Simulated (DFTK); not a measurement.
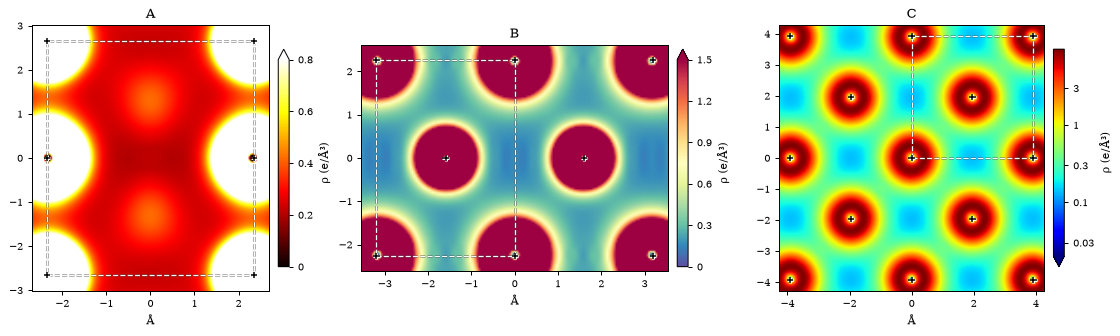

The valence pseudo-density of 3 systems, each on a plane through atoms (crosses mark nuclei in the plane).

Computed with Kohn-Sham DFT of a periodic cell, PBEsol, dojo.nc.sr.PBEsol.v0_4_1.standard.upf in DFTK.

System 1: TiPt, the (110) plane of the conventional cell. Space group Pm-3m; computed pressure about −9 GPa in this cell.

```
CELL_PARAMETERS angstrom
3.19200 0.00000 0.00000
0.00000 3.19200 0.00000
0.00000 0.00000 3.19200
ATOMIC_POSITIONS crystal
Pt 0.00000 0.00000 0.00000
Ti 0.50000 0.50000 0.50000
```

System 2: TaRu, the (101̄) plane of the conventional cell. Space group Cmmm; a cell that goes back to a database of computed crystals (as listed there, or changed since), not necessarily the ambient phase; computed pressure about −9 GPa in this cell.

```cif
data_structure
_symmetry_space_group_name_H-M 'P 1'
_symmetry_Int_Tables_number 1
_cell_length_a 3.3082
_cell_length_b 4.6832
_cell_length_c 4.1624
_cell_angle_alpha 90.000
_cell_angle_beta 90.000
_cell_angle_gamma 90.000
_cell_volume 64.49
loop_
_atom_site_label
_atom_site_type_symbol
_atom_site_fract_x
_atom_site_fract_y
_atom_site_fract_z
_atom_site_occupancy
Ta1 Ta 0.00000 0.50000 0.50000 1
Ta2 Ta 0.50000 0.00000 0.50000 1
Ru1 Ru 0.00000 0.00000 0.00000 1
Ru2 Ru 0.50000 0.50000 0.00000 1
```

System 3: Pt, the (100) plane of the conventional cell. Space group Fm-3m.

```
Pt
1.0
     3.92180    0.00000    0.00000
     0.00000    3.92180    0.00000
     0.00000    0.00000    3.92180
Pt
4
Direct
  0.00000 0.00000 0.00000
  0.50000 0.50000 0.00000
  0.50000 0.00000 0.50000
  0.00000 0.50000 0.50000
```

Match each panel to its system.

Answer. Panel A is system 2, TaRu: the plane holds Ta and Ru. Ta–Ru (2.66 Å): the density is about 0.42 e/Å³ at the midpoint. Panel B is system 1, TiPt: the plane holds Pt and Ti. Ti–Pt (2.76 Å): ρ at the midpoint is about 0.31 e/Å³, with its minimum of 0.28 e/Å³ about 1.2 Å from Ti. Panel C is system 3, Pt: the plane holds Pt. Pt–Pt (2.77 Å): the density is about 0.41 e/Å³ at the midpoint.

Time and hardware: 3 timed runs behind this (PBEsol single point) needed 72 s to 3.8 min of wall time each, on one thread of AMD EPYC 9R45 (Zen 5) or Intel Xeon 6975P-C (Granite Rapids). Launch command: `julia --threads=1 run.jl`. The hosts were shared with other jobs.
